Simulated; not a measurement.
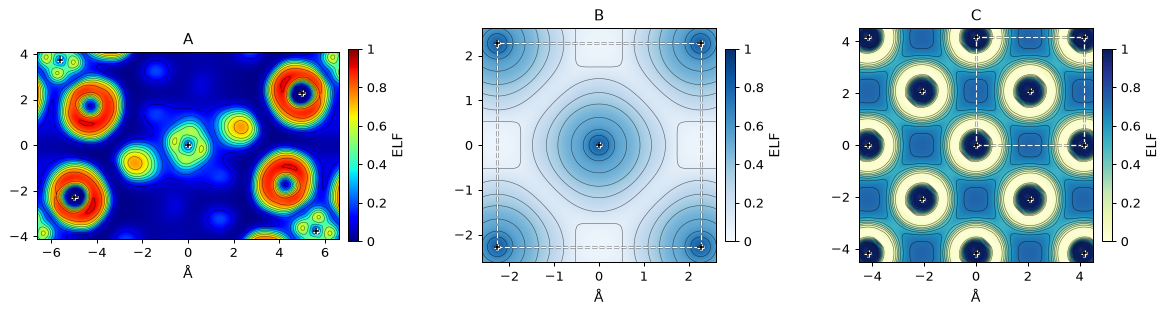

The electron localisation function of 3 systems, each on a plane through atoms (crosses mark nuclei in the plane).

Theory: DFT PBE+D3(BJ), scalar-relativistic, plane waves, PAW.

System 1: Hg, the (010) plane of the conventional cell. Space group Fm-3m; a structure from a database of computed crystals, not necessarily the ambient phase; changed on purpose from its base cell (volume × 0.94).

System 2: Li, the (100) plane of the conventional cell. Space group Fm-3m; computed without spin polarisation.

```
Li
1.0
     4.17697    0.00000    0.00000
     0.00000    4.17697    0.00000
     0.00000    0.00000    4.17697
Li
4
Direct
  0.00000 0.00000 0.00000
  0.50000 0.50000 0.00000
  0.50000 0.00000 0.50000
  0.00000 0.50000 0.50000
```

System 3: PdBr₂, the (011) plane of the conventional cell. Space group C2/c; changed on purpose from its base cell (volume × 0.97, shape and atoms relaxed).

```xyz
12
Lattice="12.5536 0.0000 0.5352 0.0000 3.8764 0.0000 -1.5891 0.0000 6.3561" Properties=species:S:1:pos:R:3 pbc="T T T"
Pd    0.0000    0.0000    0.0000
Pd    6.2768    1.9382    0.2676
Pd   -0.7946    0.0000    3.1780
Pd    5.4822    1.9382    3.4456
Br    1.2193    0.7440    1.9945
Br    7.4961    2.6822    2.2621
Br    4.2629    2.6822    1.4511
Br   10.5396    0.7440    1.7187
Br    3.4683    1.1943    4.6292
Br    9.7451    3.1325    4.8968
Br    0.4248    3.1325    5.1725
Br    6.7015    1.1943    5.4401
```

Match each panel to its system.

Panel A is system 3, PdBr₂: the plane holds Pd and Br. Panel B is system 1, Hg: the plane holds Hg. Hg–Hg (3.21 Å): the ELF is about 0.15 at the midpoint; no localised pair shows between them. Panel C is system 2, Li: the plane holds Li. Li–Li (2.95 Å): the ELF reaches about 0.50 near the midpoint.

Wall times: PBE+D3(BJ) single point, 3.1 s; PBE+D3(BJ) cell relaxation, 6.9 s; PBE+D3(BJ) fixed-volume relaxation (6 atoms), 4.3 min. They ran on one thread of Arm Neoverse V1. Launch command: `dft run input.yaml --threads 1 --pin off --max-ram 2560MiB --backend cpu --events-out ev --progress --plain --runs-dir out`. The times give a sense of scale, and aren't a controlled comparison. The hosts were shared with other jobs. The program was a development build.
